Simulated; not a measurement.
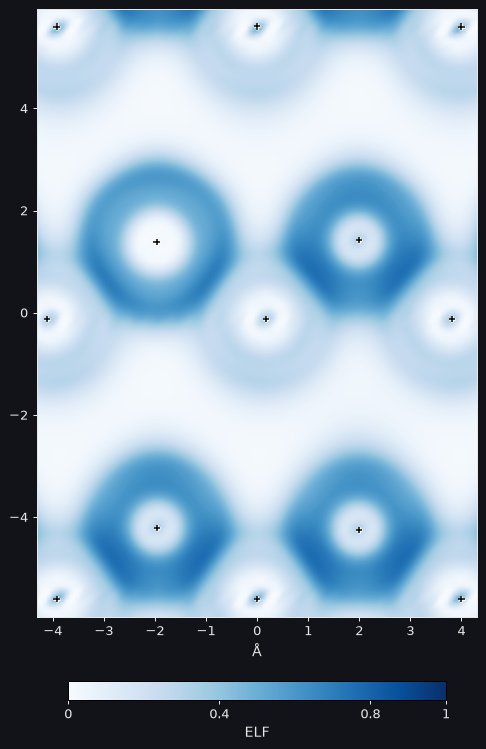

The electron localisation function on a plane through atoms (crosses mark nuclei in the plane).

Method: DFT LDA, scalar-relativistic, plane waves, PAW.

Candidates:
A. Ga$_{15}$As$_{16}$C (cell charge +1, with a compensating background) (cell with a defect), a = 9.71 Å, b = 9.71 Å, c = 9.71 Å, α = 109.47°, β = 109.47°, γ = 109.47°. 
B. BeGa$_{15}$As$_{16}$ (cell charge −1, with a compensating background) (cell with a defect), a = 9.71 Å, b = 9.71 Å, c = 9.71 Å, α = 109.47°, β = 109.47°, γ = 109.47°. 
C. Ga$_{8}$TeAs$_{7}$ (cell with a defect), a = 7.92 Å, b = 7.92 Å, c = 7.92 Å, α = 60.00°, β = 60.00°, γ = 60.00°. The program warned that a starting moment wasn't kept; spin-polarised, but the moments vanished.

Question: Which system is this?

Answer: Candidate C: Ga$_{8}$TeAs$_{7}$ on the (101̄) plane of the calculation cell, which holds Ga, Te and As. Ga–As (2.41 Å): the ELF peaks at about 0.75 between the atoms. Ga–Te (2.62 Å): the ELF peaks at about 0.70 between the atoms.

Run times: 3 timed runs behind this (LDA relaxation; inputs of 16 to 32 atoms) needed 5.6 to 7.2 min of wall time each, on 4 threads of Intel Xeon at 2.1 GHz (Emerald Rapids) or Intel Xeon at 2.7 GHz. The hosts were shared, so the times are rough. The program was a development build.
